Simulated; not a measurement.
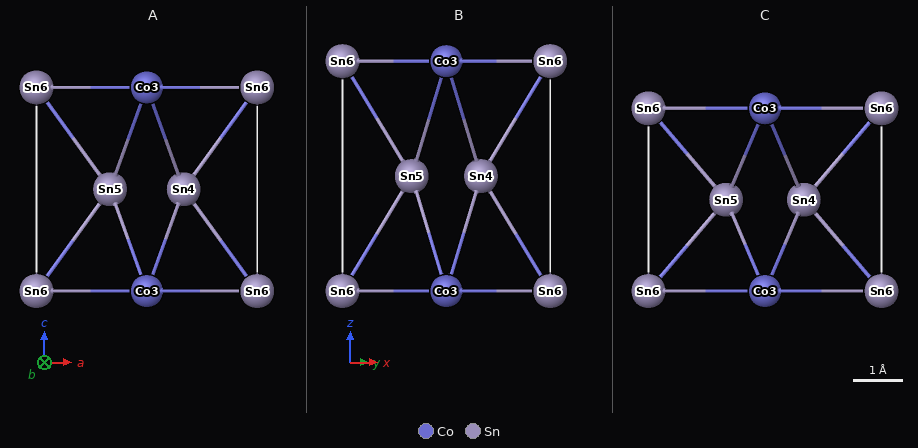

Energy scan for crystalline CoSn (P6/mmm), in which the ratio of the cell's length along z to its lengths across, counted as 1 for the reference, is changed at fixed volume (a c/a path), with the atoms kept at their fractional coordinates. x, y and z are the Cartesian axes of the input. A ball-and-stick model of the cell of the calculation, seen along the b axis.

These are results of DFT PBE, scalar-relativistic, plane waves, PAW, not measurements. (plane-wave cutoff 420 eV; k-point mesh 12 × 12 × 12; occupations gaussian; smearing width 0.15 eV; no spin polarisation). Energies (free energies at the smearing named) are counted from the relaxed crystal.

Question: Rank the frames from lowest to highest energy.

Answer: Lowest first: A (the relative ratio 1.00, 0.0 meV/atom), C (the relative ratio 0.85, 167.6 meV/atom), B (the relative ratio 1.20, 207.9 meV/atom). Over the whole scan: of the computed points the lowest is at the relative ratio 1.00, 0.0 meV/atom. The end points stand at 167.6 meV/atom (0.85) and 207.9 meV/atom (1.20). The distortion keeps the space group P6/mmm. At the relative ratio 1.20 the cell of the drawing goes a 5.297 → 4.984 Å, b 5.297 → 4.984 Å, c 4.230 → 4.777 Å.

Time and hardware: 7 of the runs behind this (PBE single point; inputs of 6 atoms) took 76 to 97 s of wall time each (median 82 s), on one thread of Intel Xeon at 2.5 GHz (Skylake/Cascade Lake). Launch command: `dft run input.yaml --threads 1 --pin off --max-ram 2560MiB --backend cpu --events-out ev --progress --plain --runs-dir out`. The hosts were shared with other jobs. The program was a development build.
